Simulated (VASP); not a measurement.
# KNbO$_{3}$: 7 runs along one coordinate

System: KNbO$_{3}$ (P4mm, 5 atoms in the cell).
Method: Kohn-Sham DFT of a periodic cell, PBE, VASP PAW PBE potentials, recommended, no spin polarisation (VASP 6.6.1).

The 7 runs differ only in the geometry, by an even scaling of the cell at fixed fractional positions. The structure derives from an entry of the Crystallography Open Database.

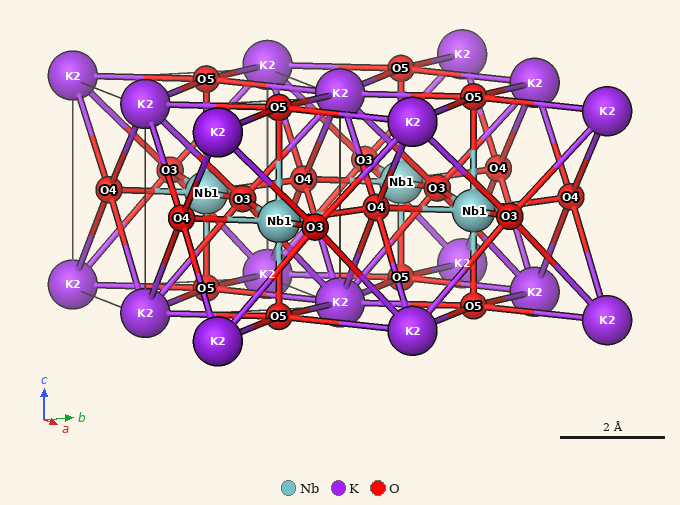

Figure 1. The structure of run 4 (ball-and-stick view of the cell of the calculation, repeated 2 × 2 × 1, seen slightly off an axis; atoms are numbered from 1 in the order of the input).

### INCAR of run 4
```
SYSTEM = KNbO3
  ALGO = Normal
  EDIFF = 1E-7
  ENCUT = 520
  GGA = PE
  ISIF = 2
  ISMEAR = -1
  LASPH = .True.
  LCHARG = .True.
  LELF = .True.
  LREAL = .False.
  LVHAR = .True.
  LWAVE = .False.
  NBANDS = 28
  NELM = 80
  PREC = Accurate
  SIGMA = 0.05
```

### KPOINTS of run 4
```
k-points
0
Gamma
  7 7 7
  0 0 0
```

### POSCAR of run 4
```
KNbO3
1.0
    3.9960000000      0.0000000000      0.0000000000
    0.0000000000      3.9960000000      0.0000000000
    0.0000000000      0.0000000000      4.0630000000
Nb K O
1 1 3
Direct
    0.5000000000      0.5000000000      0.5000000000
    0.0000000000      0.0000000000      0.0180000000
    0.0000000000      0.5000000000      0.5400000000
    0.5000000000      0.0000000000      0.5400000000
    0.5000000000      0.5000000000      0.0440000000
```

Command:
```bash
cat potpaw_PBE.64/Nb_sv/POTCAR potpaw_PBE.64/K_sv/POTCAR potpaw_PBE.64/O/POTCAR > POTCAR
mpirun -np 1 vasp_std > vasp.out
```

Run 2 has the same physical settings and fractional positions; its lattice vectors (Å) are:
```
   3.941993    0.000000    0.000000
   0.000000    3.941993    0.000000
   0.000000    0.000000    4.008088
```

### Results, with one run withheld

| run | volume per atom (Å³) | free energy per atom, from the lowest run given (meV) | pressure (GPa) | gap on the mesh (eV) |
| --- | --- | --- | --- | --- |
| 1 | 12.197 | 49.45 | 16.33 | 1.79 |
| 2 | 12.457 | ? | ? | ? |
| 3 | 12.716 | 11.30 | 7.12 | 1.70 |
| 4 | 12.976 | 2.64 | 3.21 | 1.66 |
| 5 | 13.235 | 0.00 | −0.30 | 1.62 |
| 6 | 13.495 | 2.75 | −3.45 | 1.57 |
| 7 | 13.754 | 10.35 | −6.27 | 1.53 |

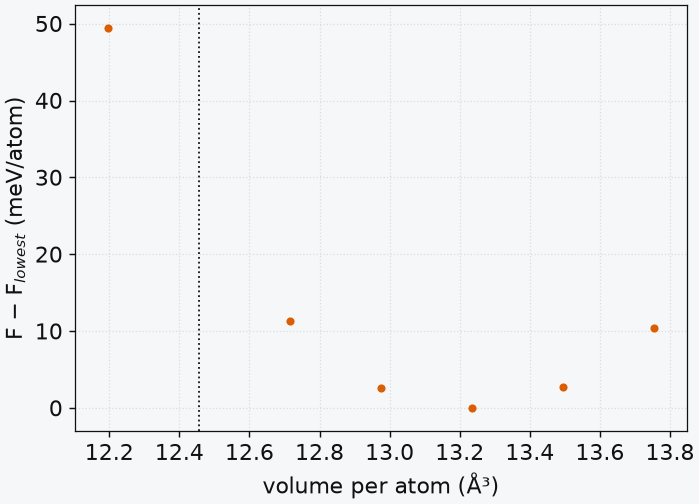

Figure 2. Free energy per atom of the runs given; the dotted line marks run 2.

Fit the runs given and predict run 2.

A cubic polynomial in V^(−2/3) (the Birch–Murnaghan form), fitted to the 6 runs given, misses them by at most 0.01 meV per atom. With x = V^(−2/3) − 0.18045 Å⁻², it reads F = 1.3649 + 1649.7 x + 4.9769e+05 x² + 6.1018e+05 x³ (meV per atom). At run 2 it gives 26.61 meV per atom, and the run itself gives 26.64. The slope of the fit gives a pressure −dF/dV of 11.68 GPa there, and the run prints 11.48 GPa. The two needn't agree exactly: the fit is approximate, and the printed stress carries an error of its own. The fit has its minimum at 13.228 Å³ per atom, where V d²F/dV² gives 170 GPa. Cell shape and fractional positions are held, so this is the stiffness under even scaling; the relaxed bulk modulus wasn't computed. The gap on the mesh goes, without turning, from 1.79 eV in run 1 to 1.53 eV in run 7; run 2 has 1.75 eV. These are gaps of this functional on this mesh, which can miss the band edges; they aren't the measured gap.

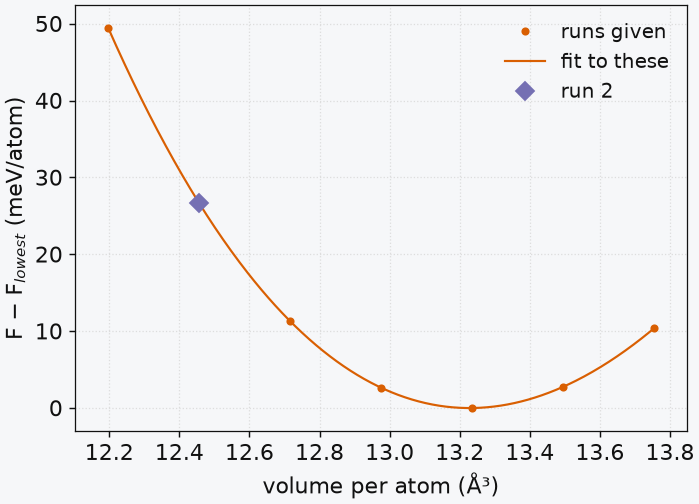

Figure 3. The fit and the withheld run.

### OSZICAR and lines of OUTCAR (run 2)
```
N       E                     dE             d eps       ncg     rms          rms(c)
DAV:   1     0.394678230587E+03    0.39468E+03   -0.22586E+04  2240   0.147E+03
DAV:   2    -0.197216352154E+02   -0.41440E+03   -0.40195E+03  2772   0.480E+02
DAV:   3    -0.466611248505E+02   -0.26939E+02   -0.26797E+02  3616   0.112E+02
DAV:   4    -0.477223222088E+02   -0.10612E+01   -0.10588E+01  3696   0.181E+01
DAV:   5    -0.477388444688E+02   -0.16522E-01   -0.16518E-01  3220   0.205E+00    0.200E+01
DAV:   6    -0.389372809526E+02    0.88016E+01   -0.39725E+01  3380   0.456E+01    0.839E+00
DAV:   7    -0.387549654351E+02    0.18232E+00   -0.31757E+00  3272   0.124E+01    0.490E+00
DAV:   8    -0.387624475870E+02   -0.74822E-02   -0.46662E-01  3780   0.619E+00    0.138E+00
DAV:   9    -0.387415451960E+02    0.20902E-01   -0.74365E-02  3336   0.238E+00    0.540E-01
DAV:  10    -0.387418600436E+02   -0.31485E-03   -0.18830E-02  3124   0.992E-01    0.164E-01
DAV:  11    -0.387417236002E+02    0.13644E-03   -0.14040E-03  3276   0.301E-01    0.530E-02
DAV:  12    -0.387417154903E+02    0.81099E-05   -0.37533E-04  3304   0.151E-01    0.476E-02
DAV:  13    -0.387417345995E+02   -0.19109E-04   -0.75377E-05  2856   0.564E-02    0.133E-02
DAV:  14    -0.387417347324E+02   -0.13286E-06   -0.10142E-05  3372   0.266E-02    0.288E-03
DAV:  15    -0.387417346793E+02    0.53114E-07   -0.93602E-07  3192   0.686E-03
   1 F= -.38741735E+02 E0= -.38741735E+02  d E =-.238620E-08
[... from OUTCAR:]
  free energy    TOTEN  =       -38.74173468 eV
  energy without entropy =      -38.74173468  energy(sigma->0) =      -38.74173468
 E-fermi :   4.4740     XC(G=0): -10.9297     alpha+bet :-13.2133
  free  energy   TOTEN  =       -38.7417346793 eV
  energy  without entropy=      -38.7417346769  energy(sigma->0) =      -38.74173468
```

Wall time of the runs with 5 atoms in the input: PBE single point, 35 s; PBE equation of state (6 runs), 32 to 37 s each. They ran on one MPI rank of Intel Xeon 6975P-C (Granite Rapids). Each time covers all that its run computed. The hosts were shared, so the times are rough.
